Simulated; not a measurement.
Sr$_{3}$GaO$_{4}$F: field-gradient calculation

Sr$_{3}$GaO$_{4}$F (18 atoms in the cell), computed with DFT, r2SCAN, plane-wave PAW, default files, scalar-relativistic, no spin polarisation.

It belongs to a series of runs on one base structure; here: functional r2SCAN at the relaxed positions. Figures and captions count atoms from 1; the log counts them from 0 in places.

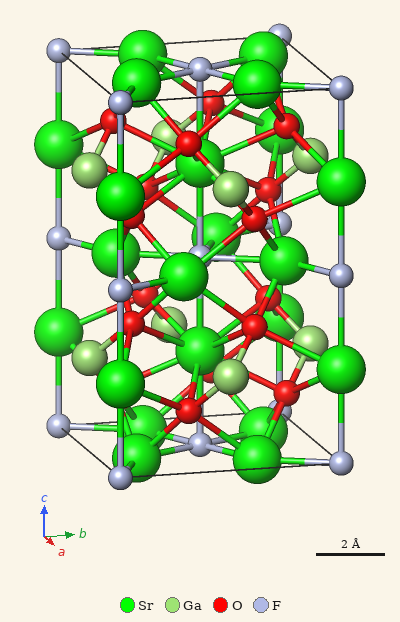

**Figure 1.** The structure as given in the input (ball-and-stick view of the cell 2 times as large as that of the calculation, set on its symmetry axes, seen slightly off an axis).

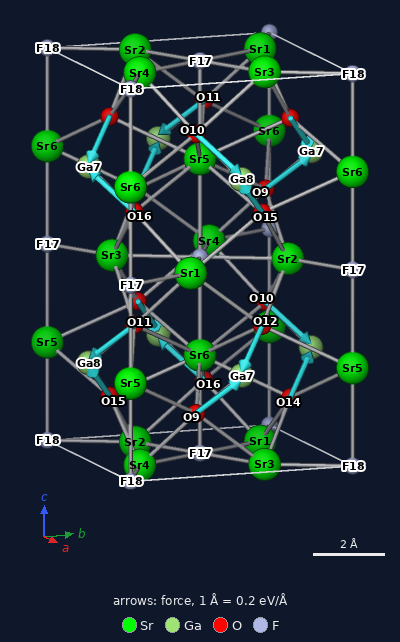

**Figure 2.** Forces on the atoms as teal arrows (ball-and-stick view of the cell 2 times as large as that of the calculation, set on its symmetry axes, seen slightly off an axis; atoms are numbered from 1 in the order of the input). The largest act on all 8 O atoms (0.37 eV/Å). The geometry is not a stationary point of this energy.

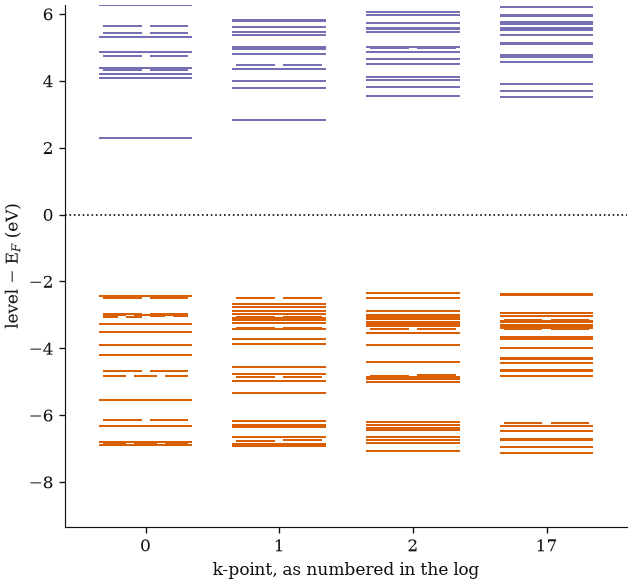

**Figure 3.** Kohn–Sham levels near the Fermi level (dotted) at the few k-points that the log prints; levels within 0.02 eV of each other stand side by side. Among these points the highest filled and lowest empty levels are 4.63 eV apart, which is the gap on the mesh.

The input and output of the run follow.

Input file
```yaml
crystal:
  lattice:
    - [-3.38532888, 3.38532888, 5.70103344]
    - [3.38532888, -3.38532888, 5.70103344]
    - [3.38532888, 3.38532888, -5.70103344]
  atoms:
    - { symbol: Sr, position: [0.8335072638, 0.3335072638, 0.1670145276] }
    - { symbol: Sr, position: [0.3335072638, 0.1664927362, 0.5] }
    - { symbol: Sr, position: [0.6664927362, 0.8335072638, 0.5] }
    - { symbol: Sr, position: [0.1664927362, 0.6664927362, 0.8329854724] }
    - { symbol: Sr, position: [0.25, 0.25, 0.0] }
    - { symbol: Sr, position: [0.75, 0.75, 0.0] }
    - { symbol: Ga, position: [0.75, 0.25, 0.5] }
    - { symbol: Ga, position: [0.25, 0.75, 0.5] }
    - { symbol: O, position: [0.4951018357, 0.9951018357, 0.2021701801] }
    - { symbol: O, position: [0.2070683444, 0.7070683444, 0.2021701801] }
    - { symbol: O, position: [0.5048981643, 0.0048981643, 0.7978298199] }
    - { symbol: O, position: [0.0048981643, 0.2070683444, 0.5] }
    - { symbol: O, position: [0.7070683444, 0.5048981643, 0.5] }
    - { symbol: O, position: [0.9951018357, 0.7929316556, 0.5] }
    - { symbol: O, position: [0.2929316556, 0.4951018357, 0.5] }
    - { symbol: O, position: [0.7929316556, 0.2929316556, 0.7978298199] }
    - { symbol: F, position: [0.5, 0.5, 0.0] }
    - { symbol: F, position: [0.0, 0.0, 0.0] }
kpoints:
  mp_grid: { grid: [5, 5, 5] }
scf:
  occupations: { method: fermi_dirac, width: 0.02 }
hamiltonian:
  xc: r2scan
  pseudopotentials: { kind: paw }
output:
  forces: true
  stress: true
  populations: true
  efg:
    quadrupole_moments_barn: { Sr: 0.305, Ga: 0.107, O: -0.02558 }
    contact_densities: true
```

Launch command:
```bash
dft run input.yaml --threads 1 --pin off --max-ram 3072MiB --backend cpu --events-out ev --progress --plain --runs-dir out
```

The program's output
```
Sr: output.efg is read without spin–orbit coupling, which moves field gradients at and beside such atoms by some per cent and up to a factor of two; PAW files take it under magnetization.noncollinear and magnetization.spin_orbit
Engine: dft, x86_64-unknown-linux-gnu
Pseudopotentials: kind: paw
Pseudopotential: Sr, paw, valence charge 10, recommended cutoff 500 eV (meta_gga), Sr.paw
Pseudopotential: Ga, paw, valence charge 13, recommended cutoff 500 eV (meta_gga), Ga.paw
Pseudopotential: O, paw, valence charge 6, recommended cutoff 500 eV (meta_gga), O.paw
Pseudopotential: F, paw, valence charge 7, recommended cutoff 500 eV (meta_gga), F.paw
Functional definition: r2SCAN
  parameter k0 = 0.174
  parameter k1 = 0.065
  parameter a1 = 4.9479
  exchange = r2scan_x(k0 = k0, k1 = k1, a1 = a1)
  correlation = r2scan_c
Crystal: 18 atoms, lattice volume = 261.346 Å³
Basis set: ecut = 500 eV, 6669 PW (Γ), exchange–correlation on 240×240×240 points (64 copies of the dense FFT grid, shifted against one another)
Bands: 92, of which v1, the nominal top of the filled ones, is band 74 counted from 1 (73 counted from 0)
Symmetry: 16 space group operations
Space group: I4/mcm (ITA 140), of the structure as read, at distance tolerance 6.4e-5 Å
k-points: 18 of 125
Non-local potential: Sr, projectors of the file, l = 0: 3, l = 1: 2, l = 2: 2
Non-local potential: Ga, projectors of the file, l = 0: 2, l = 1: 2, l = 2: 3, l = 3: 1
Non-local potential: O, projectors of the file, l = 0: 2, l = 1: 2, l = 2: 1
Non-local potential: F, projectors of the file, l = 0: 2, l = 1: 2, l = 2: 1
PAW form: soft (Blöchl's): semilocal exchange-correlation on the pseudo side does not see the compensation charge
PAW frozen core: Sr, regenerated for the run's functional (the file was generated under x = pbe(κ = 0.804, μ = 0.2195149727645171), c = pbe(β = 0.06672455060314922))
PAW frozen core: Ga, regenerated for the run's functional (the file was generated under x = pbe(κ = 0.804, μ = 0.2195149727645171), c = pbe(β = 0.06672455060314922))
PAW frozen core: O, regenerated for the run's functional (the file was generated under x = pbe(κ = 0.804, μ = 0.2195149727645171), c = pbe(β = 0.06672455060314922))
PAW frozen core: F, regenerated for the run's functional (the file was generated under x = pbe(κ = 0.804, μ = 0.2195149727645171), c = pbe(β = 0.06672455060314922))
PAW one-centre angular grid: Sr, 302 points (default); XC on 160 Gauss nodes
PAW one-centre angular grid: Ga, 590 points (default); XC on 160 Gauss nodes
PAW one-centre angular grid: O, 302 points (default); XC on 160 Gauss nodes
PAW one-centre angular grid: F, 302 points (default); XC on 160 Gauss nodes
Initial density: superposition of atomic densities (neutral atoms: chi_scale 0, normalization atom), corrected by the library's trained network
Initial wavefunctions: pseudopotential atomic-orbital guess
Functional: x = r2scan, c = r2scan; τ floored in thin density (d = 2e-4 eV/Å³)
SCF iter   1: F=—  HF=-35106.818411 eV  |F-HF|=—  |Δ(HF+E_count)|=         —  Δρ=9.99e-3  dr2=2.53e-1  dr2_τ=5.51e-1  ethr=1.77e-3  ⟨swp⟩=9.1  Hψ=8877  notcnv=0  defer=60
preconditioner: auto → Resta (q_TF=auto, 2.482 Å⁻¹)  ε∞=3.5  [insulator: Δε(μ)=4.712 eV  Ē_g=17.036 eV  σ=0.020 eV  W_gap=1.00  n_scr=60 (ndim 8)  ℏωp=26.8 eV  f_vac=0.000  D(μ)=0.00/eV (n_scr^D=0)  ε∞_Penn≈3.5]
SCF iter   2: F=—  HF=-35107.335607 eV  |F-HF|=—  |Δ(HF+E_count)|=   5.17e-1  Δρ=4.75e-3  dr2=3.05e-2  dr2_τ=6.54e-3  ethr=1.71e-4  ⟨swp⟩=3.1  Hψ=3362  notcnv=0  defer=209
SCF iter   3: F=—  HF=-35107.333954 eV  |F-HF|=—  |Δ(HF+E_count)|=   1.65e-3  Δρ=2.22e-3  dr2=6.88e-3  dr2_τ=6.52e-4  ethr=2.06e-5  ⟨swp⟩=3.2  Hψ=2790  notcnv=0  defer=209
SCF iter   4: F=—  HF=-35107.333272 eV  |F-HF|=—  |Δ(HF+E_count)|=   6.82e-4  Δρ=4.58e-4  dr2=4.26e-4  dr2_τ=6.71e-5  ethr=4.65e-6  ⟨swp⟩=2.0  Hψ=2306  notcnv=0  defer=209
SCF iter   5: F=—  HF=-35107.333139 eV  |F-HF|=—  |Δ(HF+E_count)|=   1.33e-4  Δρ=1.93e-4  dr2=6.18e-5  dr2_τ=9.38e-6  ethr=2.88e-7  ⟨swp⟩=2.0  Hψ=2620  notcnv=0  defer=209
SCF iter   6: F=—  HF=-35107.333012 eV  |F-HF|=—  |Δ(HF+E_count)|=   1.27e-4  Δρ=4.22e-5  dr2=4.68e-6  dr2_τ=4.59e-7  ethr=4.18e-8  ⟨swp⟩=2.6  Hψ=2601  notcnv=0  defer=209
SCF iter   7: F=—  HF=-35107.333013 eV  |F-HF|=—  |Δ(HF+E_count)|=   1.05e-6  Δρ=7.89e-6  dr2=1.57e-7  dr2_τ=1.34e-8  ethr=3.17e-9  ⟨swp⟩=2.4  Hψ=2673  notcnv=0  defer=209
SCF iter   8: F=-35107.333013 eV  HF=-35107.333013 eV  |F-HF|=8.00e-9  |Δ(HF+E_count)|=   4.51e-8  Δρ=2.30e-6  dr2=1.46e-8  dr2_τ=1.34e-9  ethr=6.76e-11  ⟨swp⟩=15.7  Hψ=9205  notcnv=0
SCF 1 converged in 8 iterations: F = -35107.333013 eV  dr2 = 1.46e-8
  greatest PAW one-centre occupation: 0.995 electrons in one spin orbital (limit 2), on the Ga atom at site 7 (counted from 0), in its partial waves of l = 2
SCF converged after 8 iterations
Free energy (F): -35107.333013 eV
Harris-Foulkes:  -35107.333013 eV  (|F-HF|=8.00e-9)
Internal energy: -35107.333013 eV  (E = F + TS)
E sigma→0 (E₀):  -35107.333013 eV
Fermi energy:    10.037274 eV
--- Per-component energies (eV) ---
  E_band       = -540.960448
  E_kinetic    = 3544.156064
  E_local      = -11079.121103  (includes V_loc(G=0)·N_el)
  E_nonlocal   = 2600.792505
  E_hartree    = 4046.863276
  E_xc         = -1863.849144
  E_vxc        = -2280.480151  (∫ρ·V_xc dr)
  E_paw        = -21999.828512  (= ΣΔE_a)
  E_vpaw       = -1555.362408  (= ΣTr[D̂ρ^β])
  E_aug_tail   = 0.010055  (compensation charges beyond the density's cutoff)
  E_vtau       = 135.313592  (kinetic-family band-sum trace: ∫τ·v_τ [+ j·A + Jᵃ·Aᵃ] dr)
  E_ewald      = -10353.855485
  E_core_change = -2.500669  (= ΣΔE_core)
  E_smearing   = -0.000000  (= −TS)
  E_closure    = -0.000000  (closes the sum)
  Σ components = -35107.333013   (vs F -35107.333013, Δ=0.00e0)
--- Forces (eV/Å), atoms counted from 1 ---
  atom   1  Sr     0.03130536     0.03130536    -0.00000000
  atom   2  Sr    -0.03130536     0.03130536     0.00000000
  atom   3  Sr     0.03130536    -0.03130536     0.00000000
  atom   4  Sr    -0.03130536    -0.03130536     0.00000000
  atom   5  Sr    -0.00000000     0.00000000     0.00000000
  atom   6  Sr     0.00000000     0.00000000     0.00000000
  atom   7  Ga     0.00000000     0.00000000     0.00000000
  atom   8  Ga     0.00000000     0.00000000     0.00000000
  atom   9  O      0.20526709     0.20526709     0.22453351
  atom  10  O      0.20526709     0.20526709    -0.22453351
  atom  11  O     -0.20526709    -0.20526709    -0.22453351
  atom  12  O      0.20526709    -0.20526709    -0.22453351
  atom  13  O     -0.20526709     0.20526709    -0.22453351
  atom  14  O     -0.20526709     0.20526709     0.22453351
  atom  15  O      0.20526709    -0.20526709     0.22453351
  atom  16  O     -0.20526709    -0.20526709     0.22453351
  atom  17  F      0.00000000     0.00000000    -0.00000000
  atom  18  F      0.00000000    -0.00000000     0.00000000
  max |Σ_I F_I| component: 1.39e-16 eV/Å
--- Stress (GPa, compression-positive) ---
       -0.956217       0.000000       0.000000
        0.000000      -0.956217      -0.000000
        0.000000      -0.000000      -1.032610
  P = ⅓ Tr σ = -0.9817 GPa (-9.817 kbar)
--- PAW observables at the nuclei: V_zz in 10²¹ V/m², potentials from the cell's mean, atoms counted from 1 ---
  atom   1  Sr V_zz =    +2.197878   η = 0.5293   by run symmetry: allowed   C_q = +16.2091 MHz
            electrostatic potential = -5511.300795 V   contact ρ = 400757.830104 e/Å³
  atom   2  Sr V_zz =    +2.197878   η = 0.5293   by run symmetry: allowed   C_q = +16.2091 MHz
            electrostatic potential = -5511.300795 V   contact ρ = 400757.830104 e/Å³
  atom   3  Sr V_zz =    +2.197878   η = 0.5293   by run symmetry: allowed   C_q = +16.2091 MHz
            electrostatic potential = -5511.300795 V   contact ρ = 400757.830104 e/Å³
  atom   4  Sr V_zz =    +2.197878   η = 0.5293   by run symmetry: allowed   C_q = +16.2091 MHz
            electrostatic potential = -5511.300795 V   contact ρ = 400757.830104 e/Å³
  atom   5  Sr V_zz =    +4.240098   η = 0.0000   by run symmetry: allowed   C_q = +31.2702 MHz
            electrostatic potential = -5510.032608 V   contact ρ = 400754.944136 e/Å³
  atom   6  Sr V_zz =    +4.240098   η = 0.0000   by run symmetry: allowed   C_q = +31.2702 MHz
            electrostatic potential = -5510.032608 V   contact ρ = 400754.944136 e/Å³
  atom   7  Ga V_zz =    -4.283673   η = 0.0000   by run symmetry: allowed   C_q = -11.0829 MHz
            electrostatic potential = -4134.285660 V   contact ρ = 187221.362589 e/Å³
  atom   8  Ga V_zz =    -4.283673   η = 0.0000   by run symmetry: allowed   C_q = -11.0829 MHz
            electrostatic potential = -4134.285660 V   contact ρ = 187221.362589 e/Å³
  atom   9  O  V_zz =    +4.857989   η = 0.5097   by run symmetry: allowed   C_q = -3.0048 MHz
            electrostatic potential = -625.735911 V   contact ρ = 2151.921655 e/Å³
  atom  10  O  V_zz =    +4.857989   η = 0.5097   by run symmetry: allowed   C_q = -3.0048 MHz
            electrostatic potential = -625.735911 V   contact ρ = 2151.921655 e/Å³
  atom  11  O  V_zz =    +4.857989   η = 0.5097   by run symmetry: allowed   C_q = -3.0048 MHz
            electrostatic potential = -625.735911 V   contact ρ = 2151.921655 e/Å³
  atom  12  O  V_zz =    +4.857989   η = 0.5097   by run symmetry: allowed   C_q = -3.0048 MHz
            electrostatic potential = -625.735911 V   contact ρ = 2151.921655 e/Å³
  atom  13  O  V_zz =    +4.857989   η = 0.5097   by run symmetry: allowed   C_q = -3.0048 MHz
            electrostatic potential = -625.735911 V   contact ρ = 2151.921655 e/Å³
  atom  14  O  V_zz =    +4.857989   η = 0.5097   by run symmetry: allowed   C_q = -3.0048 MHz
            electrostatic potential = -625.735911 V   contact ρ = 2151.921655 e/Å³
  atom  15  O  V_zz =    +4.857989   η = 0.5097   by run symmetry: allowed   C_q = -3.0048 MHz
            electrostatic potential = -625.735911 V   contact ρ = 2151.921655 e/Å³
  atom  16  O  V_zz =    +4.857989   η = 0.5097   by run symmetry: allowed   C_q = -3.0048 MHz
            electrostatic potential = -625.735911 V   contact ρ = 2151.921655 e/Å³
  atom  17  F  V_zz =    +0.771370   η = 0.0000   by run symmetry: allowed
            electrostatic potential = -741.130564 V   contact ρ = 3119.722516 e/Å³
  atom  18  F  V_zz =    +0.771370   η = 0.0000   by run symmetry: allowed
            electrostatic potential = -741.130564 V   contact ρ = 3119.722516 e/Å³
--- Band table (eV; the first three rows and the last of 18) ---
  k-point 0: bands = ["-26.4607", "-26.4548", "-25.6572", "-25.5339", "-25.5053", "-25.5053", "-16.0994", "-15.9584", "-10.0104", "-9.9187", "-9.6946", "-9.6072", "-9.6072", "-9.5468", "-9.5398", "-9.5398", "-7.9114", "-7.8215", "-7.7711", "-7.7711", "-7.5760", "-7.5760", "-7.2323", "-7.0901", "-7.0679", "-7.0679", "-6.9429", "-6.8953", "-6.8677", "-6.8677", "-6.7825", "-6.6076", "-6.6076", "-6.4497", "-4.8401", "-4.8371", "-4.7660", "-4.7524", "-4.5544", "-4.5294", "-4.4629", "-4.4629", "-4.4480", "-4.4480", "3.1523", "3.1985", "3.1985", "3.2019", "3.2324", "3.7147", "3.8904", "3.8904", "4.5009", "5.2059", "5.2059", "5.2123", "5.3605", "5.3605", "5.8262", "6.1459", "6.5265", "6.7539", "6.9837", "6.9837", "6.9939", "6.9977", "7.0238", "7.0238", "7.0339", "7.0778", "7.0778", "7.5327", "7.5327", "7.5920", "12.3195", "14.1129", "14.2451", "14.3639", "14.3639", "14.4333", "14.7826", "14.7826", "14.8869", "15.3342", "15.4734", "15.4792", "15.6915", "15.6915", "16.2923", "16.5336", "16.9246", "17.0146"]
  k-point 1: bands = ["-26.4597", "-26.4554", "-25.6386", "-25.5600", "-25.5074", "-25.4966", "-16.0775", "-15.9807", "-9.9923", "-9.8900", "-9.8375", "-9.8101", "-9.5419", "-9.5271", "-9.4702", "-9.3312", "-7.8978", "-7.8454", "-7.7864", "-7.7591", "-7.6556", "-7.5930", "-7.1640", "-7.0936", "-7.0510", "-7.0000", "-6.9973", "-6.9055", "-6.8684", "-6.8101", "-6.7858", "-6.6048", "-6.6012", "-6.5068", "-4.8342", "-4.8318", "-4.7624", "-4.7532", "-4.5777", "-4.5615", "-4.4878", "-4.4798", "-4.4708", "-4.4481", "3.1220", "3.1826", "3.2686", "3.2810", "3.3986", "3.6930", "3.7527", "3.8665", "4.7098", "5.0603", "5.1715", "5.1738", "5.2830", "5.4895", "6.1779", "6.3046", "6.6031", "6.6419", "6.6451", "6.7872", "6.8980", "6.9323", "6.9714", "6.9730", "7.0770", "7.1604", "7.2742", "7.3743", "7.5291", "7.5388", "12.8691", "13.8215", "14.0202", "14.3980", "14.5242", "14.5247", "14.8282", "14.9784", "15.0567", "15.4106", "15.4837", "15.5041", "15.6525", "15.8407", "15.8624", "16.4910", "16.5398", "16.7360"]
  k-point 2: bands = ["-26.4581", "-26.4564", "-25.6002", "-25.5872", "-25.5108", "-25.5061", "-16.0418", "-16.0161", "-10.0878", "-10.0851", "-9.7132", "-9.6415", "-9.5132", "-9.5065", "-9.4232", "-9.3394", "-7.8658", "-7.8628", "-7.8214", "-7.7974", "-7.7448", "-7.6022", "-7.1365", "-7.1147", "-7.0642", "-6.9597", "-6.8969", "-6.8696", "-6.8453", "-6.8175", "-6.6807", "-6.6651", "-6.6067", "-6.5889", "-4.8245", "-4.8232", "-4.7580", "-4.7555", "-4.6206", "-4.6002", "-4.5331", "-4.5229", "-4.4836", "-4.4485", "2.9700", "3.2056", "3.3083", "3.3753", "3.5874", "3.6636", "3.7473", "3.8323", "5.0163", "5.1072", "5.1661", "5.2114", "5.2246", "5.6316", "6.1425", "6.4988", "6.6114", "6.6165", "6.6981", "6.7381", "6.7712", "6.8163", "6.8364", "6.9166", "6.9782", "7.0450", "7.1434", "7.1655", "7.5532", "7.6923", "13.5827", "13.8631", "14.0557", "14.1506", "14.5484", "14.6872", "14.9129", "15.0096", "15.0240", "15.0398", "15.5078", "15.5777", "15.6286", "15.7746", "16.0212", "16.1090", "16.4992", "16.8673"]
  k-point 17: bands = ["-26.4580", "-26.4559", "-25.6489", "-25.5517", "-25.5036", "-25.4996", "-16.0737", "-15.9840", "-10.1958", "-10.1594", "-9.7715", "-9.7086", "-9.4284", "-9.3624", "-9.3124", "-9.3124", "-7.9516", "-7.7882", "-7.7834", "-7.7619", "-7.6960", "-7.6932", "-7.1953", "-7.0663", "-7.0512", "-7.0197", "-6.9561", "-6.9059", "-6.8314", "-6.8100", "-6.7522", "-6.5787", "-6.5732", "-6.4275", "-4.8355", "-4.8348", "-4.7753", "-4.7629", "-4.6772", "-4.6606", "-4.5253", "-4.5202", "-4.5193", "-4.5128", "2.9082", "3.0821", "3.2916", "3.3271", "3.5709", "3.7098", "3.8144", "3.8178", "5.2015", "5.3559", "5.3991", "5.5941", "5.7140", "5.7602", "6.0336", "6.3159", "6.3719", "6.6059", "6.6157", "6.6407", "6.6688", "6.7435", "6.8137", "6.8547", "6.8853", "6.8934", "7.0062", "7.0870", "7.6275", "7.6733", "13.5652", "13.7405", "13.9575", "14.6101", "14.7638", "14.8152", "15.1298", "15.1647", "15.4028", "15.5533", "15.6283", "15.7485", "15.8027", "15.9803", "16.0126", "16.2499", "16.4159", "16.4858"]
--- Löwdin populations: 18 sites ---
  site symbol       q [e]
     0     Sr      8.2271
     1     Sr      8.2271
     2     Sr      8.2271
     3     Sr      8.2271
     4     Sr      8.2108
     5     Sr      8.2108
     6     Ga     12.3129
     7     Ga     12.3129
     8      O      7.1075
     9      O      7.1075
    10      O      7.1075
    11      O      7.1075
    12      O      7.1075
    13      O      7.1075
    14      O      7.1075
    15      O      7.1075
    16      F      7.7731
    17      F      7.7731
  spilling = 0.011070 (of n_electrons = 148.000000)
```

File populations.tsv
```
# site	symbol	l	j	q
# orbitals = lowdin
# n_electrons = 148.000000
# spilling = 0.011070
0	Sr	0_4S	-	1.933058
0	Sr	0_5S	-	0.329378
0	Sr	1_4P	-	5.964642
1	Sr	0_4S	-	1.933058
1	Sr	0_5S	-	0.329378
1	Sr	1_4P	-	5.964642
2	Sr	0_4S	-	1.933058
2	Sr	0_5S	-	0.329378
2	Sr	1_4P	-	5.964642
3	Sr	0_4S	-	1.933058
3	Sr	0_5S	-	0.329378
3	Sr	1_4P	-	5.964642
4	Sr	0_4S	-	1.942069
4	Sr	0_5S	-	0.298760
4	Sr	1_4P	-	5.969997
5	Sr	0_4S	-	1.942069
5	Sr	0_5S	-	0.298760
5	Sr	1_4P	-	5.969997
6	Ga	0_4S	-	0.796770
6	Ga	1_4P	-	1.531352
6	Ga	2_3D	-	9.984764
7	Ga	0_4S	-	0.796770
7	Ga	1_4P	-	1.531352
7	Ga	2_3D	-	9.984764
8	O	0_2S	-	1.789377
8	O	1_2P	-	5.318084
9	O	0_2S	-	1.789377
9	O	1_2P	-	5.318084
10	O	0_2S	-	1.789377
10	O	1_2P	-	5.318084
11	O	0_2S	-	1.789377
11	O	1_2P	-	5.318084
12	O	0_2S	-	1.789377
12	O	1_2P	-	5.318084
13	O	0_2S	-	1.789377
13	O	1_2P	-	5.318084
14	O	0_2S	-	1.789377
14	O	1_2P	-	5.318084
15	O	0_2S	-	1.789377
15	O	1_2P	-	5.318084
16	F	0_2S	-	1.936591
16	F	1_2P	-	5.836494
17	F	0_2S	-	1.936591
17	F	1_2P	-	5.836494
```

Key numbers

```csv
quantity,value
outcome,converged
space group (tolerance 0.01 Å),I4/mcm (140)
electrons treated,148
free energy,−35107.3330 eV
Fermi energy,10.037 eV
gap on the k-point mesh,4.63 eV
pressure,−0.98 GPa
field gradient V_zz (10²¹ V/m²),"Sr 2.20, Sr 2.20, Sr 2.20, Sr 2.20, Sr 4.24, Sr 4.24, Ga −4.28, Ga −4.28 (the first 8 of 18 sites)"
largest force (length of the vector),0.367 eV/Å
hardware,"1 thread of an x86-64 CPU, shared host"
wall time,64 s
peak memory,1.8 GiB
```

Notes

Warnings of the run: the field gradients leave out spin–orbit coupling.
